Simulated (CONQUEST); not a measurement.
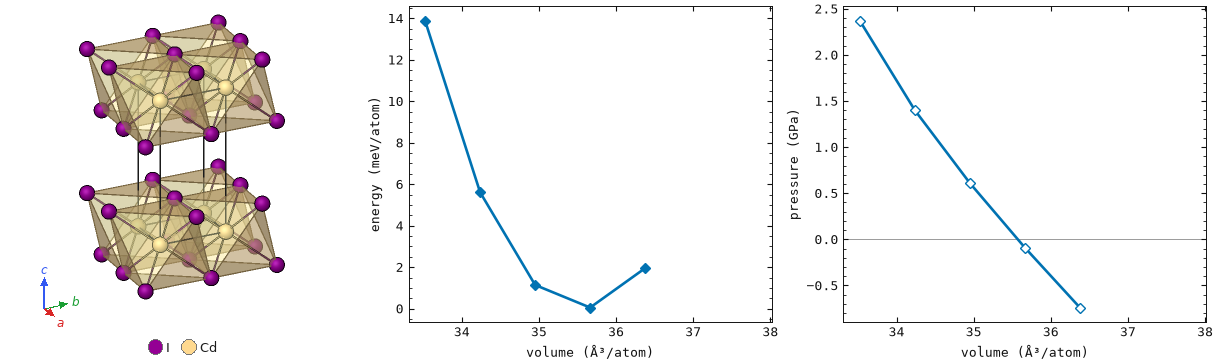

The picture above shows the energy and pressure against volume for CdI₂, space group P-3m1 (No. 164). The conventional cell is drawn beside the plot.

Cell as given: a = 4.244 Å, b = 6.859 Å, c = 7.351 Å, α = 90.00°, β = 90.00°, γ = 90.00°; 6 atoms.

How it was computed, with CONQUEST 1.3: DFT in numerical atomic orbitals with pseudopotentials, no spin polarisation; energies at scaled volumes of the given cell, shape and fractions fixed, counted from the fit's minimum, third-order Birch-Murnaghan fit. Level: PBEsol.

- k mesh: 6×4×4
- occupations: Fermi–Dirac
- smearing width: 0.05 eV
- potentials: PseudoDojo NC PBEsol
- program settings: basis DZP, grid points 40,64,72

The points at volume 37.09 Å³/atom and 37.80 Å³/atom are left out of the plot. What values does the calculation give there?

```tsv
volume (Å³/atom)	energy (meV/atom)	pressure (GPa)
37.09	6.65	-1.33
37.80	13.74	-1.85
```

Keep in mind: shape and atomic fractions are frozen while scaling, which makes layered, chain and framework solids too stiff.

The PBEsol equation of state behind this needed 8.4 min (wall time) on one thread of Intel Xeon at 2.5 GHz (Skylake/Cascade Lake). The host was shared with other jobs.
